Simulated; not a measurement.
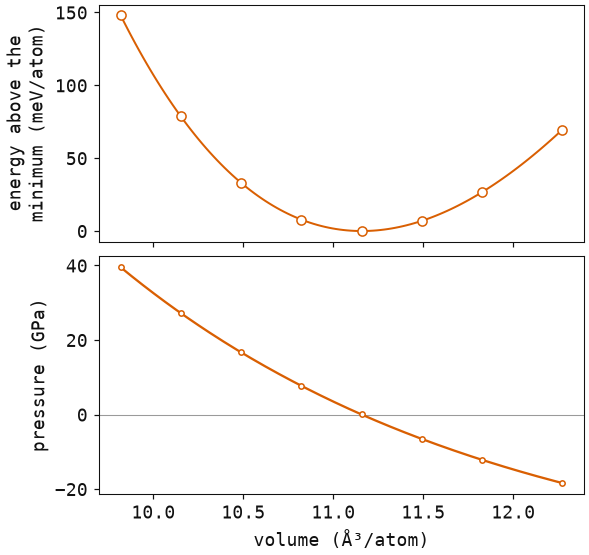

**Figure.** Energy above the minimum and pressure against volume for ZrO₂, space group Fm-3m (No. 225).

A third-order Birch–Murnaghan fit gives V0 = 11.16 Å³/atom, B0 = 236 GPa and B′ = 4.2. The energy above the minimum is 147.9 meV/atom at volume 9.818 Å³/atom and 69.6 meV/atom at 12.273 Å³/atom; the lowest computed point is at volume 11.157 Å³/atom (−0.1 meV/atom). The pressure falls from 39.52 GPa at volume 9.818 Å³/atom to −18.40 GPa at 12.273 Å³/atom, and changes sign near 11.16 Å³/atom.

Calculation: third-order Birch-Murnaghan fit to density functional energies at scaled volumes of the given relaxed cell, shape and atoms relaxed at each volume (as far as symmetry leaves them free); energies count from the fitted minimum; plane waves with PAW datasets, Γ-centred k mesh. Level: PBE, no spin polarisation.

```
       setting     value
   wave cutoff    420 eV
        k mesh     8×8×8
   occupations  Gaussian
smearing width   0.02 eV
```

Cell as given: a = 3.617 Å, b = 3.617 Å, c = 3.617 Å, α = 60.00°, β = 60.00°, γ = 60.00°; 3 atoms.

Wall time of the runs with 3 atoms in the input, where recorded: PBE single point (7 runs), 0.98 to 1.3 s each; PBE cell relaxation, 6.3 s. They ran on one thread of Arm Neoverse V1. Each time covers all that its run computed. The hosts were shared with other jobs. The program was a development build.
